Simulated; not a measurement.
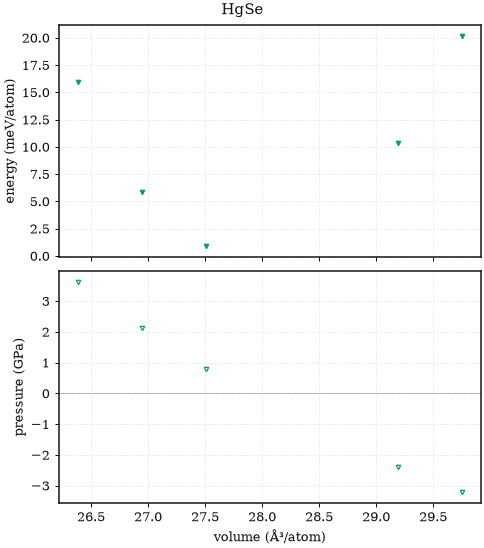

The figure shows the energy and pressure against volume for HgSe, space group F-43m (No. 216).

Cell as given: a = 4.298 Å, b = 4.298 Å, c = 4.298 Å, α = 60.00°, β = 60.00°, γ = 60.00°; 2 atoms.

Computed with an electronic-structure code: plane-wave DFT, no spin polarisation; energies at scaled volumes of the given cell, shape and fractions fixed, counted from the fit's minimum, third-order Birch-Murnaghan fit. Level: LDA.

```tsv
setting	value
k mesh	8×8×8
occupations	Fermi–Dirac
smearing width	0.05 eV
potentials	built-in PAW
wave cutoff	420 eV
density cutoff	1680 eV
```

The points at volume 28.07 Å³/atom and 28.63 Å³/atom are left out of the plot. What values does the calculation give there?

```csv
volume (Å³/atom),energy (meV/atom),pressure (GPa)
28.07,0.25,-0.41
28.63,3.57,-1.46
```

Caveats: spin-orbit coupling left out, heavy elements.

Time and hardware: a run of the LDA equation of state behind this (2 atoms in its input) took 14 s on one thread of Intel Xeon at 2.3 GHz. The host was shared with other jobs. The program was a development build.
